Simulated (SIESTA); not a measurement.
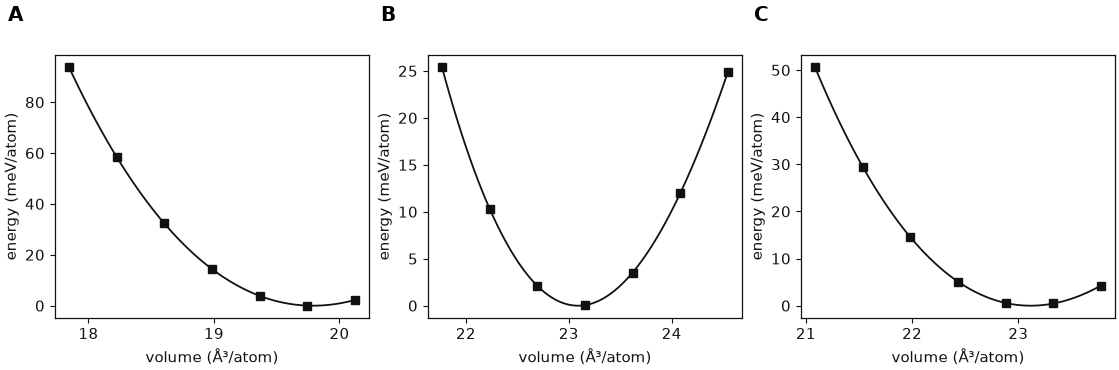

Each panel shows the energy against volume for one of these solids: HfS₂, P-3m1 (No. 164); SnS₂, P-3m1 (No. 164); TaS₂, P-3m1 (No. 164).

Calculation (SIESTA 5.4.2): DFT in numerical atomic orbitals with pseudopotentials, no spin polarisation; energies at scaled volumes of the given cell, shape and fractions fixed, counted from the fit's minimum, third-order Birch-Murnaghan fit. Level: RPBE with D4.

> Match the panels to the solids.

A is TaS₂ (energy from 0.06 meV/atom to 93.71 meV/atom, V0 19.79 Å³/atom, B0 131 GPa); B is HfS₂ (energy from 0.06 meV/atom to 25.39 meV/atom, V0 23.09 Å³/atom, B0 96.8 GPa); C is SnS₂ (energy from 0.47 meV/atom to 50.58 meV/atom, V0 23.12 Å³/atom, B0 76.3 GPa).

For HfS₂, limits of the calculation: short basis over semicore shells; shape and atomic fractions are frozen while scaling, which makes layered, chain and framework solids too stiff.

For SnS₂, limits of the calculation: shape and atomic fractions are frozen while scaling, which makes layered, chain and framework solids too stiff.

For TaS₂, limits of the calculation: short basis over semicore shells; shape and atomic fractions are frozen while scaling, which makes layered, chain and framework solids too stiff.

Run times: 3 timed runs behind this (RPBE+D4 equation of state; inputs of 3 atoms) took 4.4 to 8.4 min of wall time each, on one thread of Arm Neoverse V1 or Intel Xeon Platinum 8259CL (Skylake/Cascade Lake). The hosts were shared with other jobs.
